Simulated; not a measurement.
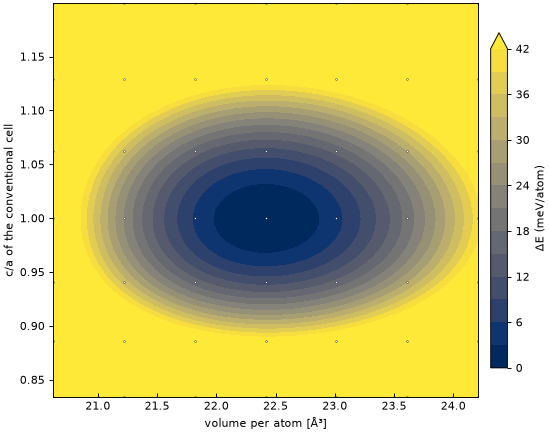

Sn₂Pt (Fm-3m, No. 225; 3 atoms in the cell). The energy is mapped over volume and the cell's shape. The first coordinate is: volume per atom; the second: c/a of the conventional cell. Nothing is relaxed (symmetry fixes all fractional coordinates). The grid has 7 × 7 points. Points are written as (first, second). Energies: meV/atom, counted from the lowest grid point. Computed with DFT PBEsol, scalar-relativistic, plane waves, PAW. Settings: cutoff 420 eV, k-mesh 12×12×12, gaussian smearing 0.15 eV, no spin polarisation.

The picture shows filled contours, dots at the grid points, one colour for all values above the top of the scale. Between grid points the surface is interpolated.

### Estimate the position of the minimum and the force constants in these coordinates.

The interpolated minimum is at volume per atom ≈ 22.42 Å³, c/a of the conventional cell ≈ 1.000. The curvatures there are about 0.089 eV/(Å³)² and 17 eV, with a cross term of about 0 eV/Å³ (per cell of 3 atoms). Round the minimum the two coordinates are nearly uncoupled.

Run time: the run behind this (3 atoms in its input) took 23 min of wall time on one thread of Arm Neoverse N1. The command was `dft run input.yaml --threads 1 --pin off --max-ram 2048MiB --backend cpu --events-out ev --progress --plain --runs-dir out`. The host was shared, so the time is rough. The program was a development build.
